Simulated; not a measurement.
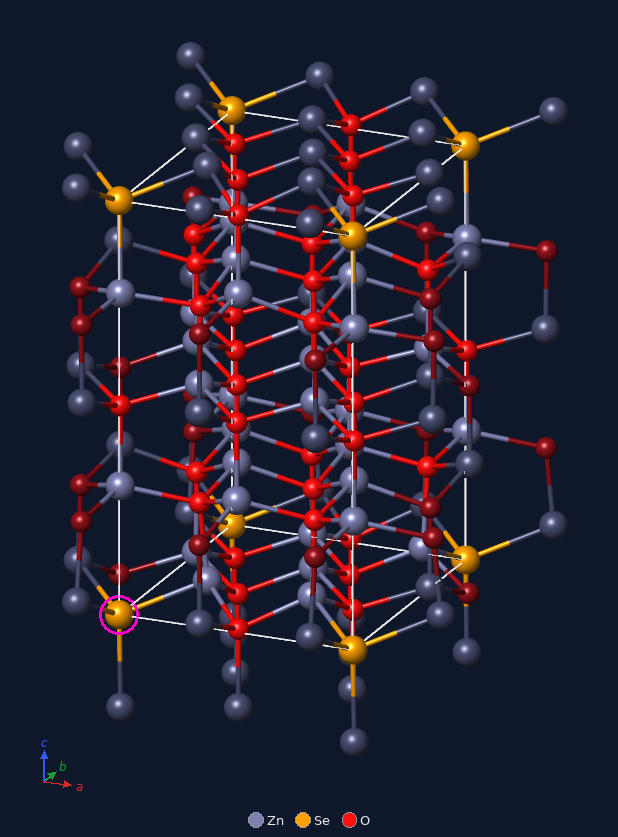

The figure gives a ball-and-stick picture of the atoms, viewed slightly off an axis. The lines enclose the cell (the run's own, in a reduced setting); boundary atoms appear with their images. Neighbours across the faces are drawn wherever a bond reaches them, in fainter colours.

Cell parameters: a = 6.50 Å, b = 8.60 Å, c = 10.41 Å, α = 90.00°, β = 90.00°, γ = 100.89°.

The composition is Zn24SeO23.

Give the coordination environment of O.

Answer. Four Zn in a distorted tetrahedral arrangement at about 1.9 to 2.0 Å.

Which atom does the ring mark, and what are its neighbours?

Answer. It is the only selenium atom in the cell, bonded to four Zn in a tetrahedral arrangement at about 2.3 Å.

How do the bonded atoms link up through the crystal?

Answer. The bonds build a three-dimensional framework.

The structure comes from a measured structure from the Crystallography Open Database, repeated into a supercell with a point defect put in. The atoms were relaxed in a fixed cell with DFT, PBE, plane-wave PAW, scalar-relativistic, frozen cores.

At this level of theory the cell isn't at rest (compressed, at 9 GPa), so its distances can differ from those at equilibrium, the more so the softer the solid.

Cost: the run behind this (48 atoms in its input) took 8.2 min of wall time on 4 threads of Intel Xeon Platinum 8375C (Ice Lake), with a peak memory of 5 GiB. Command: `dft run input.yaml --threads 4 --pin off --max-ram 8192MiB --backend cpu --events-out ev --progress --plain --runs-dir out`. The host was shared, so the time is rough. The program was a development build.
